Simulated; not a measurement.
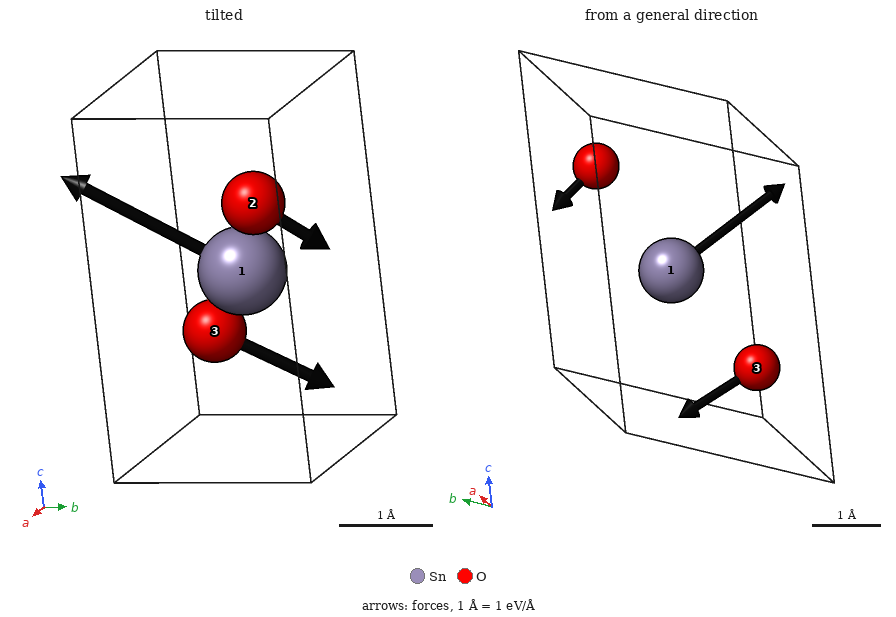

Shown here is a spheres-only view of the crystal, taken slightly off an axis and from a general direction. The frame is the cell (the run's own, in a reduced setting); atoms at its boundary are shown with their periodic copies. The arrows are the computed forces on the atoms.

System: SnO₂. All computed values are from DFT r2SCAN, scalar-relativistic, plane waves, PAW. Settings: a basis cut at 500 eV, k-points about 0.19 Å⁻¹ apart, Gaussian smearing of 0.05 eV, no spin polarisation.

Would an optimiser stop at this geometry?

No. The atoms still feel forces of up to about 1.8 eV/Å, far above a usual threshold of 0.01 to 0.03 eV/Å.

Which atom carries the strongest force?

Sn1, about 1.8 eV/Å.

On average, how strongly is each element pushed?

Mean magnitudes: about Sn 1.8 eV/Å, O 0.89 eV/Å.

The cell started as a structure listed in the Materials Project. The cell was then strained or its atoms displaced on purpose. It was the input of a calculation with the program.

Cost: the r2SCAN single point behind this (3 atoms in its input) took 1.7 min (wall time) on one thread of Arm Neoverse V1, with a peak memory of 1 GiB. The command was `dft run input.yaml --threads 1 --pin off --max-ram 2560MiB --backend cpu --events-out ev --progress --plain --runs-dir out`. The host was shared, and the program was a development build.
